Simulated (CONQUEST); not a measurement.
Run report: Tc, band-structure run

The run: band-structure run of Tc (Fm-3m, 2 atoms in the cell). Method and program: Kohn-Sham DFT of a periodic cell, PBEint, PseudoDojo NC PBEsol, no spin polarisation (CONQUEST 1.3).

The structure derives from an entry of the Crystallography Open Database. The geometry was changed: volume scaled by 0.96.

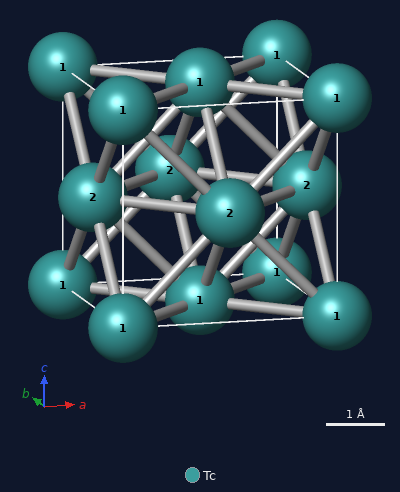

Fig. 1: The structure (ball-and-stick view of the cell 2 times as large as that of the calculation, set on its symmetry axes, seen slightly off an axis; atoms are numbered from 1 in the order of the input).

Summary:

```csv
quantity,value
outcome,converged
space group (tolerance 0.01 Å),Fm-3m (225)
electrons treated,30
Fermi energy of the self-consistent step,−7.735 eV
gap on the band path,0.00 eV
hardware,"1 thread of AMD EPYC (Zen 3), 64 GiB of memory available, shared host"
wall time,12 s
peak memory,0.18 GiB
```

Remarks:

Settings noted for this run: General.NeutralAtomProjector set to T. The settings depart from the standard set-up of this series, which can bear on the numbers. Further notes kept with the run: read_and_write: Functional in input file differs to pseudopotential but proceeding: -60062 -116133. Points of doubt noted for this run: potential of other functional; small atomic basis.

Input file:
```
IO.Title Tc
IO.Coordinates coords.dat
IO.FractionalAtomicCoords T
IO.Iprint 2
IO.Iprint_init 1
General.NumberOfSpecies 1
General.PseudopotentialType hamann
General.FunctionalType -60062
General.DifferentFunctional T
AtomMove.TypeOfRun static
AtomMove.FullStress T
Grid.GridCutoff 100
DM.SolutionMethod diagon
Diag.MPMesh F
Diag.kT 0.01469973
minE.SCTolerance 1e-6
SC.MaxIters 100
General.NeutralAtomProjector T
minE.SelfConsistent F
General.LoadRho T
Diag.KspaceLines T
Diag.NumKptLines 9
Diag.NumKpts 6
IO.writeDOS T
%block ChemicalSpeciesLabel
1 98.910 Tc
%endblock
%block Diag.KpointLines
0.000000 0.000000 0.000000
0.000000 0.500000 0.000000
0.000000 0.500000 0.000000
0.500000 0.500000 0.000000
0.500000 0.500000 0.000000
0.000000 0.000000 0.000000
0.000000 0.000000 0.000000
0.000000 0.000000 0.500000
0.000000 0.000000 0.500000
0.000000 0.500000 0.500000
0.000000 0.500000 0.500000
0.500000 0.500000 0.500000
0.500000 0.500000 0.500000
0.000000 0.000000 0.500000
0.000000 0.500000 0.000000
0.000000 0.500000 0.500000
0.500000 0.500000 0.000000
0.500000 0.500000 0.500000
%endblock
```

Run as:
```bash
Conquest (self-consistent run, then this one in the same folder)
```

What the program printed:
```
Simulation cell dimensions:     5.1409 a0 x     5.1409 a0 x     7.2703 a0

      Atomic coordinates (a0)
         Atom         X         Y         Z  Species
            1    0.0000    0.0000    0.0000        1
            2    2.5704    2.5704    3.6352        1
    Using
        This calculation includes non-local pseudopotentials,
         with a maximum core radius of      7.64217697

    Job title: Tc
    Job to be run: static calculation

    Ground state search:
      Support functions represented with PAO basis
      1:1 PAO to SF mapping
      Non-spin-polarised electrons
      Solving for the K matrix using diagonalisation
      Using Fermi-Dirac smearing

    Integration grid size:     24 x   24 x   36

    Integration grid spacing:  0.214 a0 x 0.214 a0 x 0.202 a0

    Number of species:  1
    --------------------------------------------------------
    |   #  mass (au)  Charge (e)  SF Rad (a0)  NSF  Label  |
    --------------------------------------------------------
    |   1     98.910      15.000        7.926   13  Tc     |
    --------------------------------------------------------

    LibXC version:  6. 2. 2
    Using the GGA functional PBE for hybrid interfaces
    Using the GGA functional PBE for hybrid interfaces

           radial cut-off to be used is taken to be max PAO cut-off radius for this species:    7.642177

           greatest ang. mom. for making density from PAOs:  2
    Minimum blocs/proc is      324. Maximum blocs/proc is      324
    set_atom_dens: In set_atomic_density, electrons :      30.000000000000
 matrix_size & matrix_size_padH =           26          26

    Screened ion int: energy:    -130.380164615424 Ha

          Harris-Foulkes Energy            :      -169.477673554453816 Ha
          GroundState Energy (E-(1/2)TS)   :      -169.500646899878348 Ha
          Free Energy (E-TS)               :      -169.523620245302908 Ha
          DFT Total Energy                 :      -169.442874361221271 Ha
          Total number of electrons        :        30.000019808543481
      | Number of electrons      =        30.000020
      |* band energy as 2Tr[K.H] =       -36.833151635100393 Ha
      |  screened ion-ion energy =      -130.380164615423666 Ha
      |  Ha correction           =         0.075504034908243 Ha
      |  XC correction           =        -2.339861338837993 Ha
      | GS Energy as E-(1/2)TS   =      -169.500646899878348 Ha
      | Free Energy as E-TS      =      -169.523620245302908 Ha
      |* Harris-Foulkes energy   =      -169.477673554453816 Ha
      |* DFT total energy        =      -169.442874361221271 Ha
      |  estimated accuracy      =        -0.034799193232544 Ha
    get_E_and_F: Change in energy during last step of electronic optimisation:  0.00000E+00

    BIBLIOGRAPHY: Please consider citing the following references in the conquest.bib file

    CONQUEST:         Bowler2002pt, Miyazaki2004, Nakata2020
    Basis:            Bowler2019
    DM:               Bowler:2006xr
    Pseudopotentials: Hamann2013, Bowler2019
    XC references from LibXC:

    Warnings written to file Conquest_warnings; please check
```

File coords.dat:
```
    5.1408968167     0.0000000000     0.0000000000
    0.0000000000     5.1408968167     0.0000000000
    0.0000000000     0.0000000000     7.2703260018
2
  0.0000000000   0.0000000000   0.0000000000 1 T T T
  0.5000000000   0.5000000000   0.5000000000 1 T T T
```
